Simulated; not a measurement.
# Calculations on NbH

## 1. Relaxation

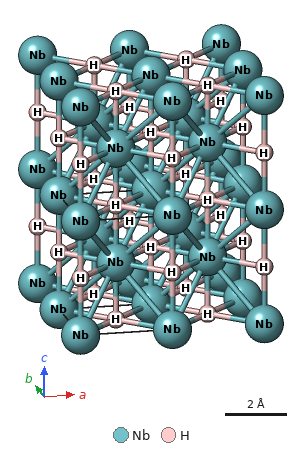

Crystalline NbH (set up in Immm), before the relaxation. A ball-and-stick model of the cell of the calculation, repeated 2 × 2 × 2 with one cell outlined, seen slightly off an axis.

Case: uniaxial strain along a of -2.0 %; b, c and atoms relaxed.

These are results of DFT PBEsol, scalar-relativistic, plane waves, PAW, not measurements.

The input:
```yaml
crystal:
  lattice:
    - [3.1141020392, 0.0, 0.0]
    - [0.0, 3.1935434178, 0.0]
    - [0.0, 0.0, 3.9223492789]
  atoms:
    - { symbol: Nb, position: [0.0, 0.0, 0.0] }
    - { symbol: Nb, position: [0.5, 0.5, 0.5] }
    - { symbol: H, position: [0.0, 0.0, 0.5] }
    - { symbol: H, position: [0.5, 0.5, 0.0] }
basis:
  ecutwfc: 420
kpoints:
  mp_grid: { grid: [14, 14, 12] }
hamiltonian:
  xc: pbesol
scf:
  occupations: { method: gaussian, width: 0.1 }
output:
  forces: true
  stress: true
  eigenvalues: true
relax:
  adjacent_minimum: "off"
  f_tol: 0.008
  max_steps: 40
  cell: { stress_tol: 0.05, fix: [a, angles] }
```

### Where does the relaxation end?

The energy falls by 0.5 meV per atom in 4 accepted moves (5 points after the start). All forces vanish by symmetry, so only the cell relaxes. Pressure: 1.85 GPa at the start and 0.74 GPa at the end. The SCF was repeated once at an unchanged geometry on a basis and grid sized afresh for the cell, which shifted the energy by less than 0.05 meV per atom at most. No atom moves by more than 0.005 Å relative to the cell. The drawn cell changes as follows: a unchanged at 3.114 Å, b 3.194 → 3.169 Å (−0.8 %), c 3.922 → 3.971 Å (+1.2 %); the volume changes by +0.5 %. Among the contacts that change: Nb1–Nb1 3.194 → 3.169 Å, Nb1–H3 1.961 → 1.986 Å, Nb1–Nb2 2.970 → 2.979 Å, Nb1–H4 2.230 → 2.221 Å. The space group stays Immm (No. 71). The run took roughly 70 core-seconds on a shared host.

After the run, drawn alike:

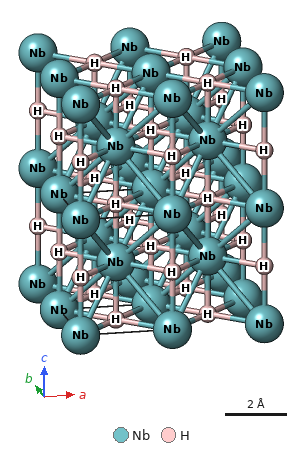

## 2. Relaxation

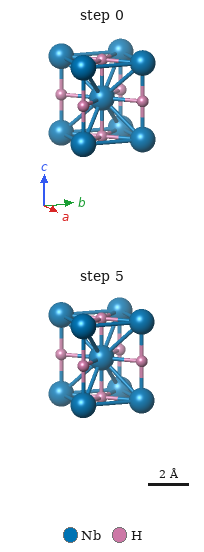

The structure of crystalline NbH (set up in Immm) before (top) and after (bottom) a relaxation, at one scale.

Style: ball-and-stick. Shown: the cell of the calculation, slightly off an axis.

Case: uniaxial strain along a of -4.0 %; b, c and atoms relaxed.

Theory: DFT PBEsol, scalar-relativistic, plane waves, PAW. Set-up: plane-wave cutoff 420 eV; k-point mesh 14 × 14 × 12; occupations gaussian; smearing width 0.1 eV; no spin polarisation; cell relaxed at fixed a, angles; force threshold 0.008 eV/Å; at most 40 steps.

What changed between the two?

Answer. The atoms keep their places relative to the cell (all moves are under 0.005 Å). The drawn cell changes as follows: a unchanged at 3.051 Å, b 3.209 → 3.156 Å (−1.7 %), c 3.942 → 4.060 Å (+3.0 %); the volume changes by +1.3 %. Near-neighbour distances that change, for instance: H–Nb 1.971 → 2.030 Å, Nb–Nb 3.209 → 3.156 Å, Nb–Nb 2.964 → 2.989 Å, H–Nb 2.214 → 2.195 Å. The space group stays Immm (No. 71). The energy falls by 11.3 meV per cell of the calculation in 4 accepted moves (5 points after the start). All forces vanish by symmetry, so only the cell relaxes. The pressure goes from 4.07 to 1.00 GPa. The SCF was repeated once at an unchanged geometry on a basis and grid sized afresh for the cell, which shifted the energy by 0.4 meV per cell of the calculation at most. The run took of the order of 80 core-seconds on a shared host.

## 3. Series

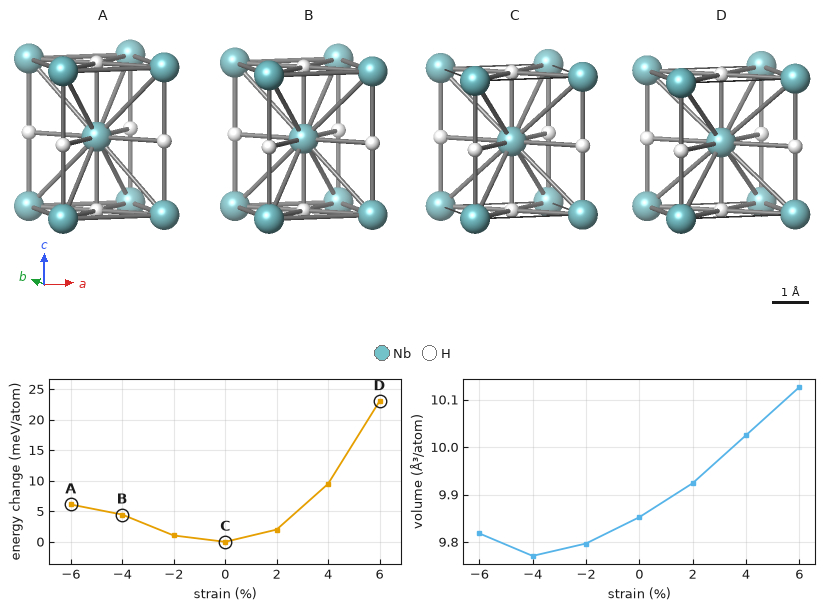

Members of a series of calculations on crystalline NbH (set up in I4/mmm), marked on the first curve. The picture is a ball-and-stick view of the cell of the calculation, seen slightly off an axis.

All numbers below come from DFT PBEsol, scalar-relativistic, plane waves, PAW. Settings: plane-wave cutoff 420 eV; k-point mesh 14 × 14 × 12; occupations gaussian; smearing width 0.1 eV; no spin polarisation.

### Which kind of strain is it, and how does the structure respond?

Uniaxial strain along a; b, c and atoms relaxed. A (strain −6.0 %): energy change 6.1 meV/atom, volume 9.82 Å³ per atom. B (strain −4.0 %): energy change 4.5 meV/atom, volume 9.77 Å³ per atom. C (strain 0.0 %): energy change 0.0 meV/atom, volume 9.85 Å³ per atom. D (strain 6.0 %): energy change 23.0 meV/atom, volume 10.13 Å³ per atom. The rest compares A with D. The drawn cell changes as follows: a 2.987 → 3.368 Å (+12.8 %), b 3.148 → 3.129 Å (−0.6 %), c 4.176 → 3.843 Å (−8.0 %); the volume changes by +3.1 %. Some distances before and after: Nb–Nb 2.987 → 3.368 Å, H–Nb 2.088 → 1.921 Å, H–Nb 2.170 → 2.299 Å.
